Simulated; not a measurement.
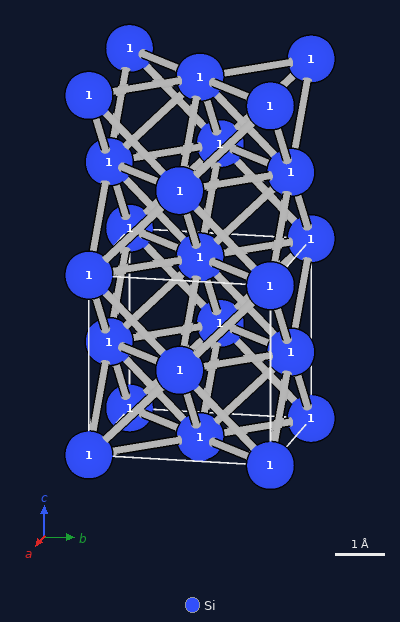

**Figure 1.** The input geometry (ball-and-stick view of the cell 4 times as large as that of the calculation, set on its symmetry axes, repeated 1 × 1 × 2, seen slightly off an axis; atoms are numbered from 1 in the order of the input). Near neighbours in the crystal (not all of them lie inside the picture): Si has 12 Si at 2.70 Å.

## Single-point calculation of Si

The run: single-point calculation of Si (1 atom in the cell). Method and program: DFT PBE, scalar-relativistic, plane waves, PAW, no spin polarisation.

The structure was made by swapping elements on the sites of another compound; it need not be a known phase. It belongs to a series of runs on one base structure; here: Al -> Si on all its sites. Figures and captions count atoms from 1; the log counts them from 0 in places.

## Log
```
Engine: dft, x86_64-unknown-linux-gnu
Pseudopotentials: kind: paw
Pseudopotential: Si, paw, valence charge 4, recommended cutoff 420 eV (normal), Si.paw
Functional definition: PBE
  parameter kappa = 0.804
  parameter beta = 0.06672455060314922
  exchange = pbe_x(kappa = kappa, mu = beta*pi^2/3)
  correlation = pbe_c(beta = beta)
Crystal: 1 atoms, lattice volume = 13.920 Å³
Basis set: ecut = 420 eV, 283 PW (Γ), exchange–correlation on 40×40×40 points (8 copies of the dense FFT grid, shifted against one another)
Bands: 6, of which v1, the nominal top of the filled ones, is band 2 counted from 1 (1 counted from 0)
Symmetry: 48 space group operations
Space group: Fm-3m (ITA 225), of the structure as read, at distance tolerance 2.4e-5 Å
k-points: 29 of 512
Non-local potential: Si, projectors of the file, l = 0: 2, l = 1: 2, l = 2: 2
PAW form: soft (Blöchl's): semilocal exchange-correlation on the pseudo side does not see the compensation charge
PAW one-centre angular grid: Si, 110 points (default); XC on 64 Gauss nodes
Initial density: superposition of atomic densities (neutral atoms: chi_scale 0, normalization atom), corrected by the library's trained network
Initial wavefunctions: pseudopotential atomic-orbital guess
Functional: x = pbe(κ = 0.804, μ = 0.2195149727645171), c = pbe(β = 0.06672455060314922)
SCF iter   1: F=—  HF=-635.238021 eV  |F-HF|=—  |Δ(HF+E_count)|=         —  Δρ=2.34e-3  dr2=5.28e-4  ethr=1.77e-3  ⟨swp⟩=4.9  Hψ=1615  notcnv=0
preconditioner: auto → none  [insulator: Δε(μ)=0.140 eV  Ē_g=14.027 eV  σ=0.100 eV  W_gap=0.57  n_scr=0 (ndim 8)  ℏωp=19.9 eV  f_vac=0.000  D(μ)=1.04/eV (n_scr^D=14)  ε∞_Penn≈3.0]
SCF iter   2: F=—  HF=-635.238017 eV  |F-HF|=—  |Δ(HF+E_count)|=   4.06e-6  Δρ=1.13e-3  dr2=1.19e-4  ethr=1.32e-5  ⟨swp⟩=1.4  Hψ=418  notcnv=0
SCF iter   3: F=—  HF=-635.238027 eV  |F-HF|=—  |Δ(HF+E_count)|=   1.04e-5  Δρ=7.43e-5  dr2=7.65e-7  ethr=2.97e-6  ⟨swp⟩=2.0  Hψ=213  notcnv=0
SCF iter   4: F=—  HF=-635.238035 eV  |F-HF|=—  |Δ(HF+E_count)|=   7.92e-6  Δρ=3.23e-5  dr2=1.18e-7  ethr=1.91e-8  ⟨swp⟩=1.1  Hψ=170  notcnv=0
iter 5 did not close the SCF: its close was put off for the readings that it lacked (scf_convergence_deferred on its scf_iter line)
SCF iter   5: F=-635.238035 eV  HF=-635.238035 eV  |F-HF|=3.06e-10  |Δ(HF+E_count)|=   1.93e-8  Δρ=2.62e-6  dr2=9.42e-10  ethr=2.95e-9  ⟨swp⟩=2.0  Hψ=219  notcnv=0
SCF iter   6: F=-635.238035 eV  HF=-635.238035 eV  |F-HF|=2.60e-11  |Δ(HF+E_count)|=  2.58e-10  Δρ=6.87e-7  dr2=6.72e-11  ethr=2.35e-11  ⟨swp⟩=1.8  Hψ=537  notcnv=0
SCF 1 converged in 6 iterations: F = -635.238035 eV  dr2 = 6.72e-11
  greatest PAW one-centre occupation: 0.671 electrons in one spin orbital (limit 2), on the Si atom at site 0 (counted from 0), in its partial waves of l = 0
SCF converged after 6 iterations
Free energy (F): -635.238035 eV
Harris-Foulkes:  -635.238035 eV  (|F-HF|=2.60e-11)
Internal energy: -635.232800 eV  (E = F + TS)
E sigma→0 (E₀):  -635.235418 eV
Entropy (-TS):   -0.005235 eV (-5.235 meV/atom)
Fermi energy:    11.414765 eV
--- Per-component energies (eV) ---
  E_band       = 21.756632
  E_kinetic    = 41.862889
  E_local      = 4.102057  (includes V_loc(G=0)·N_el)
  E_nonlocal   = 25.270523
  E_hartree    = 0.359733
  E_xc         = -56.356575
  E_vxc        = -48.286967  (∫ρ·V_xc dr)
  E_paw        = -512.158231  (= ΣΔE_a)
  E_vpaw       = -1.911353  (= ΣTr[D̂ρ^β])
  E_aug_tail   = 0.000008  (compensation charges beyond the density's cutoff)
  E_ewald      = -138.313204
  E_smearing   = -0.005235  (= −TS)
  E_closure    = -0.000000  (closes the sum)
  Σ components = -635.238035   (vs F -635.238035, Δ=0.00e0)
--- Forces (eV/Å), atoms counted from 1 ---
  atom   1  Si     0.00000000     0.00000000     0.00000000
  max |Σ_I F_I| component: 3.18e-32 eV/Å
--- Stress (GPa, compression-positive) ---
        2.599873       0.000000       0.000000
        0.000000       2.599873       0.000000
        0.000000      -0.000000       2.599873
  P = ⅓ Tr σ = 2.5999 GPa (25.999 kbar)
--- Band table (eV; the first three rows and the last of 29) ---
  k-point 0: bands = ["-3.5474", "22.8894", "22.8894", "22.8894", "23.3222", "23.3222"]
  k-point 1: bands = ["-3.0805", "17.9648", "21.3708", "21.3708", "24.8565", "25.3187"]
  k-point 2: bands = ["-1.6865", "12.6033", "20.3921", "20.3921", "24.7180", "24.9552"]
  k-point 28: bands = ["8.0591", "8.0591", "8.6993", "9.6098", "26.0551", "26.5307"]
```

The run was set up as follows.

## The input
```yaml
crystal:
  lattice:
    - [0.0, 1.9093011028, 1.9093011028]
    - [1.9093011028, 0.0, 1.9093011028]
    - [1.9093011028, 1.9093011028, 0.0]
  atoms:
    - { symbol: Si, position: [0.0, 0.0, 0.0] }
basis:
  ecutwfc: 420
kpoints:
  mp_grid: { grid: [8, 8, 8] }
hamiltonian:
  xc: pbe
scf:
  occupations: { method: gaussian, width: 0.1 }
output:
  forces: true
  stress: true
  eigenvalues: true
```

Launch command:
```bash
dft run input.yaml --threads 1 --pin off --max-ram 2560MiB --backend cpu --events-out ev --progress --plain --runs-dir out
```

## Key numbers

```csv
quantity,value
outcome,converged
space group (tolerance 0.01 Å),Fm-3m (225)
electrons treated,4
free energy,−635.2380 eV
Fermi energy,11.415 eV
gap on the k-point mesh,none (metallic)
pressure,2.60 GPa
largest force (length of the vector),under 0.001 eV/Å
hardware,"1 thread of AMD EPYC (Zen 3), 32 GiB of memory available, shared host"
wall time,0.53 s
peak memory,0.3 GiB
```
